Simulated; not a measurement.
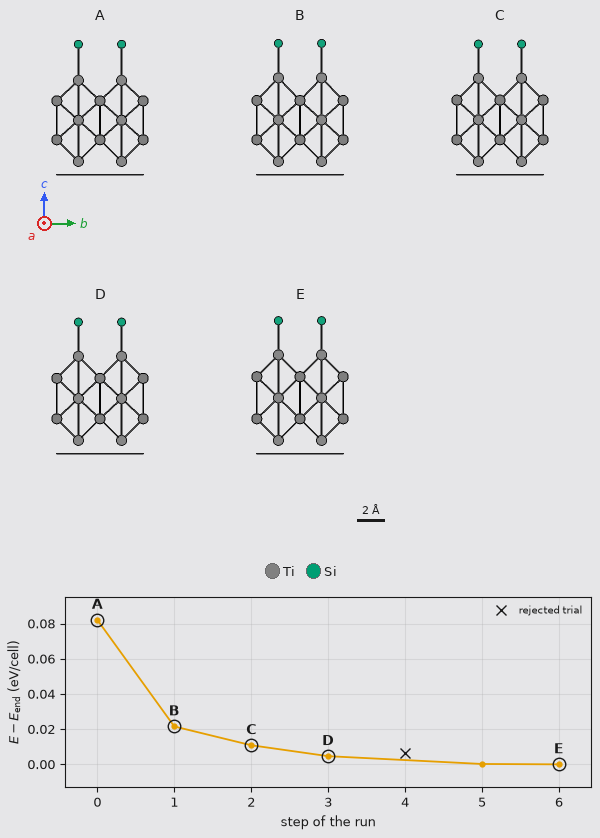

Frames of a constrained relaxation of a slab of composition Ti5Si (cut from the Im-3m phase), marked on the history of the run. Style: ball-and-stick. Shown: the 2 × 2 repeat of the cell, outlined in the plane, without the vacuum, along the a axis.

Case: Si put at a top Ti site. The slab is the (1 0 0) face of Ti with Si on it. 2 atoms are held fixed.

Theory: DFT r2SCAN, scalar-relativistic, plane waves, PAW. Settings: plane-wave cutoff 500 eV; k-point mesh 9 × 9 × 1; occupations gaussian; smearing width 0.1 eV; no spin polarisation; dipole correction; atoms relaxed in a fixed cell; force threshold 0.03 eV/Å; at most 70 steps.

Question: Describe the path.

Answer: After 5 accepted moves (6 points after the start) the energy has fallen by 82.1 meV per cell of the calculation. Largest force component left free by the constraints: 0.97 eV/Å at the start, 0.014 eV/Å at the end. The line search rejected the trial step at point 4 of the run, counted from 0. The atom that moves furthest is a Ti atom (0.34 Å along the normal (+c)). Largest moves by element: Ti 0.34 Å, Si 0.20 Å. The lattice vectors keep their values. Among the contacts that change: Ti–Ti 2.928 → 3.166 Å, Ti–Ti 2.998 → 3.235 Å, Si–Ti 2.720 → 2.580 Å, Ti–Ti 3.094 → 3.198 Å. Among the angles between lasting bonds that change: Ti–Ti–Ti 112.4° → 109.0°. From step 0 to 1: a Ti atom moves most (0.19 Å), energy −60.6 meV per cell of the calculation. From step 1 to 2: the Si atom moves most (0.06 Å), energy −10.7 meV per cell of the calculation. From step 2 to 3: Ti and Si atoms move most (0.07 Å), energy −6.2 meV per cell of the calculation. From step 3 to 6: a Ti atom moves most (0.12 Å), energy −4.7 meV per cell of the calculation.

```
step  E − E(0), meV/atom  largest force component, eV/Å      note
   0                0.00                         0.9714          
   1              -10.10                         0.3880          
   2              -11.88                         0.1034          
   3              -12.91                         0.1130          
   4              -12.63                         0.1411  rejected
   5              -13.65                         0.0185          
   6              -13.69                         0.0137
```

Limits of the set-up: the periodic images lie only 3.3 Å apart, so the values are limited by the cell's size.

Cost: the r2SCAN relaxation behind this (6 atoms in its input) needed 2.9 min on 2 threads of Arm Neoverse V1, with a peak memory of 0.92 GiB. Launch command: `dft run input.yaml --threads 2 --pin off --max-ram 5120MiB --backend cpu --events-out ev --progress --plain --runs-dir out`. The host was shared with other jobs. The program was a development build.
